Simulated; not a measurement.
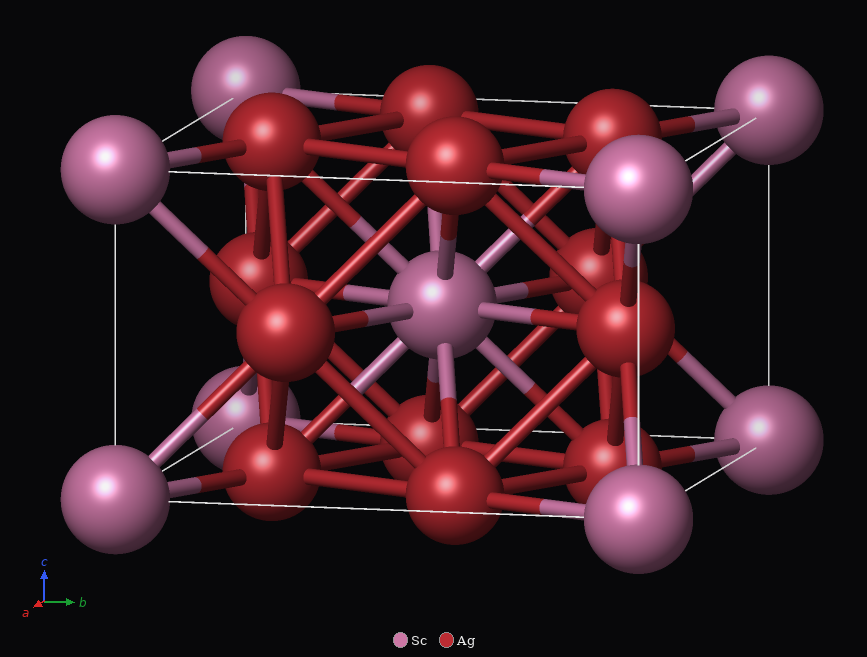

A ball-and-stick rendering, viewed slightly off an axis. The parallelepiped is the conventional unit cell. Cell: a = 6.52 Å, b = 6.52 Å, c = 4.04 Å, α = 90.00°, β = 90.00°, γ = 90.00°.

The initial geometry was a structure as deposited in the Crystallography Open Database. Earlier steps of the study, as a rule a relaxation of our own, may have changed the cell and positions, so they can lie some per cent off the listed ones. The program was used for an electronic-structure calculation on it.

> Describe the arrangement of the atoms.

Formula: ScAg4. It is body-centred tetragonal, space group I4/m (No. 87). The cell holds 10 atoms (2 Sc, 8 Ag), Z = 2. Sc is linked to twelve Ag in a cuboctahedral arrangement at about 2.9 Å. Each Ag atom is coordinated by nine Ag and three Sc in a cuboctahedral arrangement (about 2.9 Å to Ag, 2.9 Å to Sc). The bonds build a three-dimensional framework.

Theory: DFT PBEsol, scalar-relativistic, plane waves, PAW. Numerical settings: wavefunction cutoff 420 eV, k-points about 0.18 Å⁻¹ apart, Gaussian smearing of 0.1 eV, no spin polarisation.

> What is the electronic character?

A metal: bands cross the Fermi level.

> Give the Bader charge of each element.

Sc +1.51 e; Ag -0.38 e.

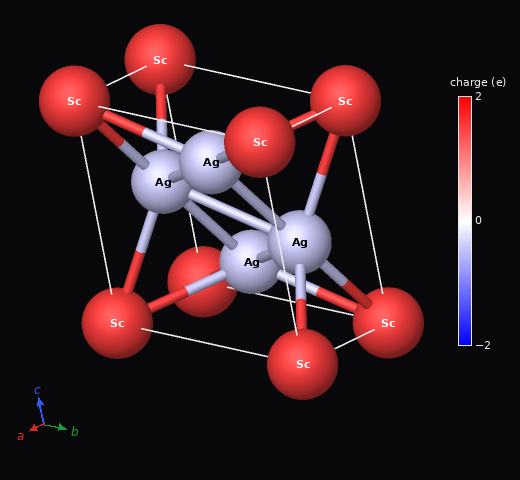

The atoms coloured by those charges. The run's cell of 5 atoms is drawn in a reduced setting, so axes and origin can differ from the first picture.

> Is the geometry at rest?

Yes. All forces vanish to within 0.01 eV/Å. The pressure is 0.0 GPa, close to zero.

The PBEsol single point behind this (5 atoms in its input) took 2.9 min on one thread of Arm Neoverse V1, with a peak memory of 1.3 GiB. The command was `dft run input.yaml --threads 1 --pin off --max-ram 2560MiB --backend cpu --events-out ev --progress --plain --runs-dir out`. The host was shared with other jobs. The program was a development build.
